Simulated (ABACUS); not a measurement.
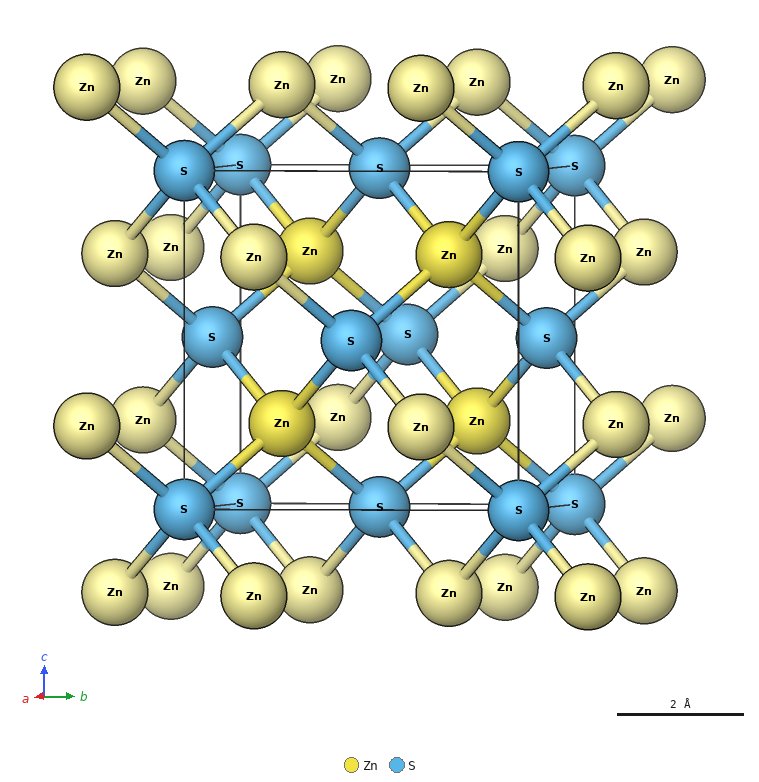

**Figure 1.** The structure as given in the input (ball-and-stick view of the cell 4 times as large as that of the calculation, set on its symmetry axes, seen at an oblique angle; neighbours outside the cell are drawn fainter). Near neighbours in the crystal (not all of them lie inside the picture): Zn has 4 S at 2.34 Å; S has 4 Zn at 2.34 Å.

ZnS: geometry relaxation (part 1 of 2)

ZnS (F-43m, 2 atoms in the cell), computed with Kohn-Sham DFT of a periodic cell, TPSS, SG15 ONCV 1.2 PBE, no spin polarisation (ABACUS 3.10.1).

The structure derives from an entry of the Crystallography Open Database.

## The input
```
INPUT_PARAMETERS
suffix              ZnS
calculation         cell-relax
basis_type          pw
pseudo_dir          ./
latname             fcc
symmetry            1
dft_functional      MGGA_X_TPSS+MGGA_C_TPSS
ecutwfc             97
pseudo_rcut         10
nspin               1
nbands              17
ks_solver           dav
smearing_method     fd
smearing_sigma      0.00367493
scf_thr             1e-08
scf_nmax            100
mixing_type         broyden
mixing_beta         0.7
cal_force           1
cal_stress          1
mixing_tau          1
relax_nmax          60
force_thr_ev        0.01
relax_method        cg
out_stru            1
stress_thr          0.5
kpar                4
```

## File STRU
```
ATOMIC_SPECIES
Zn 65.3800 Zn_ONCV_PBE-1.2.upf
S 32.0600 S_ONCV_PBE-1.2.upf

LATTICE_CONSTANT
10.2120799775

ATOMIC_POSITIONS
Direct

Zn
0.0
1
0.2500000000 0.2500000000 0.2500000000 1 1 1

S
0.0
1
0.0000000000 0.0000000000 0.0000000000 1 1 1
```

## File KPT
```
K_POINTS
0
Gamma
6 6 6 0 0 0
```

Command:
```bash
OMP_NUM_THREADS=1 mpirun -np 4 abacus > log
```

## Log
```
ABACUS v3.10.1

               Atomic-orbital Based Ab-initio Computation at UStc

 ------------------------------------------------------------------------------------

 READING GENERAL INFORMATION
                           global_out_dir = OUT.ZnS/
                           global_in_card = INPUT
                               pseudo_dir = ./
                              orbital_dir =
                                    DSIZE = 4
                                    GSIZE = 1

 READING UNITCELL INFORMATION
                                    ntype = 2
                  lattice constant (Bohr) = 10.2121
              lattice constant (Angstrom) = 5.404

 READING ATOM TYPE 1
                               atom label = Zn
                      L=0, number of zeta = 1
                      L=1, number of zeta = 1
                      L=2, number of zeta = 1
             number of atom for this type = 1

 READING ATOM TYPE 2
                               atom label = S
                      L=0, number of zeta = 1
                      L=1, number of zeta = 1
                      L=2, number of zeta = 1
             number of atom for this type = 1

                        TOTAL ATOM NUMBER = 2
DIRECT COORDINATES
    atom                   x                   y                   z     mag                  vx                  vy                  vz
taud_Zn1            0.2500000000        0.2500000000        0.2500000000  0.0000        0.0000000000        0.0000000000        0.0000000000
taud_S1            0.0000000000        0.0000000000        0.0000000000  0.0000        0.0000000000        0.0000000000        0.0000000000

                          Volume (Bohr^3) = 266.246
                             Volume (A^3) = 39.4535

 Lattice vectors: (Cartesian coordinate: in unit of a_0)
                 -0.5                  +0                +0.5
                   +0                +0.5                +0.5
                 -0.5                +0.5                  +0
 Reciprocal vectors: (Cartesian coordinate: in unit of 2 pi/a_0)
                   -1                  -1                  +1
                   +1                  +1                  +1
                   -1                  +1                  -1
 The esolver type has been set to : ksdft_pw

                PAO radial cut off (Bohr) = 10

 Read in pseudopotential file is Zn_ONCV_PBE-1.2.upf
                     pseudopotential type = NC
          exchange-correlation functional = PBE
                 nonlocal core correction = 0
                        valence electrons = 20
                                     lmax = 2
                           number of zeta = 0
                     number of projectors = 6
                           L of projector = 0
                           L of projector = 0
                           L of projector = 1
                           L of projector = 1
                           L of projector = 2
                           L of projector = 2
 XC functional updated to : MGGA_X_TPSS+MGGA_C_TPSS
          exchange-correlation functional = MGGA_X_TPSS+MGGA_C_TPSS
                PAO radial cut off (Bohr) = 10

 Read in pseudopotential file is S_ONCV_PBE-1.2.upf
                     pseudopotential type = NC
          exchange-correlation functional = PBE
                 nonlocal core correction = 0
                        valence electrons = 6
                                     lmax = 1
                           number of zeta = 0
                     number of projectors = 4
                           L of projector = 0
                           L of projector = 0
                           L of projector = 1
                           L of projector = 1
 XC functional updated to : MGGA_X_TPSS+MGGA_C_TPSS
          exchange-correlation functional = MGGA_X_TPSS+MGGA_C_TPSS
     initial pseudo atomic orbital number = 0

 SETUP THE ELECTRONS NUMBER
            electron number of element Zn = 20
      total electron number of element Zn = 20
             electron number of element S = 6
       total electron number of element S = 6
            AUTOSET number of electrons:  = 26
                           occupied bands = 13
                                   NBANDS = 17
                                   NLOCAL = 18

%%%%%%%%%%%%%%%%%%%%%%%%%%%%%%%%%%%%%%%%%%%%%%%%%%%%%%%%%%%%%%%%%%%%%%%%%%%%%%%%%%%%%%%%%%%%%%%%%%%%%%%%%%
 Warning: the number of valence electrons in pseudopotential > 12 for Zn: [Ar] 3d10 4s2
 Pseudopotentials with additional electrons can yield (more) accurate outcomes, but may be less efficient.
 If you're confident that your chosen pseudopotential is appropriate, you can safely ignore this warning.
%%%%%%%%%%%%%%%%%%%%%%%%%%%%%%%%%%%%%%%%%%%%%%%%%%%%%%%%%%%%%%%%%%%%%%%%%%%%%%%%%%%%%%%%%%%%%%%%%%%%%%%%%%

 SETUP THE PLANE WAVE BASIS
 energy cutoff for charge/potential (unit:Ry) = 388
            fft grid for charge/potential = [ 45, 45, 45 ]
                        fft grid division = [ 1, 1, 1 ]
        big fft grid for charge/potential = [ 45, 45, 45 ]
                                     nbxx = 91125
                                     nrxx = 91125

 SETUP PLANE WAVES FOR CHARGE/POTENTIAL
                    number of plane waves = 34333
                         number of sticks = 1393

 PARALLEL PW FOR CHARGE/POTENTIAL
     PROC   COLUMNS(POT)             PW
        1           1393          34333
 --------------- sum -------------------
        1           1393          34333
                            number of |g| = 343
                                  max |g| = 1024
                                  min |g| = 0

----------- Double Check Mixing Parameters Begin ------------
mixing_type: broyden
mixing_beta: 0.7
mixing_gg0: 1
mixing_gg0_min: 0.1
mixing_ndim: 8
----------- Double Check Mixing Parameters End ------------

 LATTICE VECTORS: (CARTESIAN COORDINATE: IN UNIT OF A0)
                 -0.5                  +0                +0.5
                   +0                +0.5                +0.5
                 -0.5                +0.5                  +0
                       right hand lattice = 1
                                   NORM_A = 0.707107
                                   NORM_B = 0.707107
                                   NORM_C = 0.707107
                           ALPHA (DEGREE) = 60
                           BETA  (DEGREE) = 60
                           GAMMA (DEGREE) = 60

 The lattice vectors have been changed (STRU_SIMPLE.cif)

(for optimal symmetric configuration:)
                             BRAVAIS TYPE = 3
                     BRAVAIS LATTICE NAME = 03. Cubic F (face-centered)
                                    ibrav = 3
                                    IBRAV = 3
                                  BRAVAIS = FACE CENTERED CUBIC
                       LATTICE CONSTANT A = 1
Original cell was already a primitive cell.
                        ROTATION MATRICES = 48
              PURE POINT GROUP OPERATIONS = 24
                   SPACE GROUP OPERATIONS = 24
                                       C2 = 3
                                       C3 = 8
                                       C4 = 0
                                       C6 = 0
                                       S1 = 6
                                       S3 = 0
                                       S4 = 6
                                       S6 = 0
                              POINT GROUP = T_d
                                       C2 = 3
                                       C3 = 8
                                       C4 = 0
                                       C6 = 0
                                       S1 = 6
                                       S3 = 0
                                       S4 = 6
                                       S6 = 0
               POINT GROUP IN SPACE GROUP = T_d

 SETUP K-POINTS
                                    nspin = 1
                   Input type of k points = Monkhorst-Pack(Gamma)
                                   nkstot = 216
                       right hand lattice = 1
(for reciprocal lattice: )
                             BRAVAIS TYPE = 2
                     BRAVAIS LATTICE NAME = 02. Cubic I (body-centered)
                                    ibrav = 2
                       right hand lattice = 1
(for k-lattice: )
                             BRAVAIS TYPE = 2
                     BRAVAIS LATTICE NAME = 02. Cubic I (body-centered)
                                    ibrav = 2
                       right hand lattice = 1
                        ROTATION MATRICES = 48
                               nkstot_ibz = 16
K-POINTS REDUCTION ACCORDING TO SYMMETRY
     IBZ    DIRECT_X    DIRECT_Y    DIRECT_Z  WEIGHT  ibz2bz
       1  0.00000000  0.00000000  0.00000000  0.0046       0
       2  0.16666667  0.16666667  0.16666667  0.0370       1
       3  0.33333333  0.33333333  0.33333333  0.0370       2
       4  0.50000000  0.50000000  0.50000000  0.0185       3
       5  0.16666667  0.16666667  0.00000000  0.0278       7
       6  0.33333333  0.33333333  0.16666667  0.1111       8
       7  0.50000000  0.50000000  0.33333333  0.1111       9
       8  0.50000000  0.33333333  0.33333333  0.1111      10
       9  0.33333333  0.16666667  0.16666667  0.0556      11
      10  0.33333333  0.33333333  0.00000000  0.0278      14
      11  0.50000000  0.50000000  0.16666667  0.1111      15
      12 -0.33333333  0.33333333  0.33333333  0.0556      16
      13  0.50000000  0.50000000  0.00000000  0.0139      21
      14  0.50000000  0.33333333  0.16666667  0.1111      51
      15  0.50000000  0.33333333 -0.33333333  0.1111      52
      16  0.50000000  0.33333333 -0.16666667  0.0556      58

                               nkstot now = 16
[... K-POINTS DIRECT COORDINATES: 16 rows ...]

           k-point number in this process = 4
       minimum distributed K point number = 4
[... stars of the k points ...]

[... K-POINTS CARTESIAN COORDINATES: 4 rows ...]

[... K-POINTS DIRECT COORDINATES: 4 rows ...]

 SETUP PLANE WAVES FOR WAVE FUNCTIONS
     energy cutoff for wavefunc (unit:Ry) = 97
              fft grid for wave functions = [ 45, 45, 45 ]
                    number of plane waves = 5029
                         number of sticks = 379

 PARALLEL PW FOR WAVE FUNCTIONS
     PROC   COLUMNS(POT)             PW
        1            379           5029
 --------------- sum -------------------
        1            379           5029

 SETUP NONLOCAL PSEUDOPOTENTIALS IN PLANE WAVE BASIS
 Zn non-local projectors:
 projector 1 L=0
 projector 2 L=0
 projector 3 L=1
 projector 4 L=1
 projector 5 L=2
 projector 6 L=2
 S non-local projectors:
 projector 1 L=0
 projector 2 L=0
 projector 3 L=1
 projector 4 L=1
      TOTAL NUMBER OF NONLOCAL PROJECTORS = 26

 Init Non-Local PseudoPotential table :
 Init Non-Local-Pseudopotential done.

                                     npwx = 4315

 -------------------------------------------
 STEP OF RELAXATION : 1
 -------------------------------------------
                                 init_chg = atomic

 PW ALGORITHM --------------- ION=   1  ELEC=   1--------------------------------
 Notice: Threshold on eigenvalues was too large.
 hsover_error=0.26 > DRHO=0.125259
 Origin diag ethr = 0.01
 New diag ethr = 0.000481766

 Density error is 0.11273091341
                          Error Threshold = 0.000481765566011
----------------------------------------------------------
     Energy           Rydberg                 eV
----------------------------------------------------------
 E_KohnSham     -420.6412361069      -5723.1176248173
 E_Harris       -425.9378445035      -5795.1816790861
 E_Fermi        0.6065548126         8.2526016011
----------------------------------------------------------

 PW ALGORITHM --------------- ION=   1  ELEC=   2--------------------------------

 Density error is 0.0528208541054
                          Error Threshold = 0.000433580436192
----------------------------------------------------------
     Energy           Rydberg                 eV
----------------------------------------------------------
 E_KohnSham     -420.7036499404      -5723.9668085873
 E_Harris       -415.9658777672      -5659.5061112049
 E_Fermi        0.6245983739         8.4980968469
----------------------------------------------------------

 PW ALGORITHM --------------- ION=   1  ELEC=   3--------------------------------

 Density error is 0.00296140456976
                          Error Threshold = 0.000203157131175
----------------------------------------------------------
     Energy           Rydberg                 eV
----------------------------------------------------------
 E_KohnSham     -420.7164899695      -5724.1415061452
 E_Harris       -419.9970336676      -5714.3528009770
 E_Fermi        0.6246192006         8.4983802081
----------------------------------------------------------

 PW ALGORITHM --------------- ION=   1  ELEC=   4--------------------------------

 Density error is 0.00051292898922
                          Error Threshold = 1.1390017576e-05
----------------------------------------------------------
     Energy           Rydberg                 eV
----------------------------------------------------------
 E_KohnSham     -420.7173073041      -5724.1526265534
 E_Harris       -421.1026738612      -5729.3958075473
 E_Fermi        0.6364394694         8.6592032162
----------------------------------------------------------

 PW ALGORITHM --------------- ION=   1  ELEC=   5--------------------------------

 Density error is 2.91276169573e-05
                          Error Threshold = 1.97280380469e-06
----------------------------------------------------------
     Energy           Rydberg                 eV
----------------------------------------------------------
 E_KohnSham     -420.7173620840      -5724.1533718721
 E_Harris       -420.7989551218      -5725.2635021029
 E_Fermi        0.6340609971         8.6268424407
----------------------------------------------------------

 PW ALGORITHM --------------- ION=   1  ELEC=   6--------------------------------

 Density error is 1.89303771442e-06
                          Error Threshold = 1.1202929599e-07
----------------------------------------------------------
     Energy           Rydberg                 eV
```
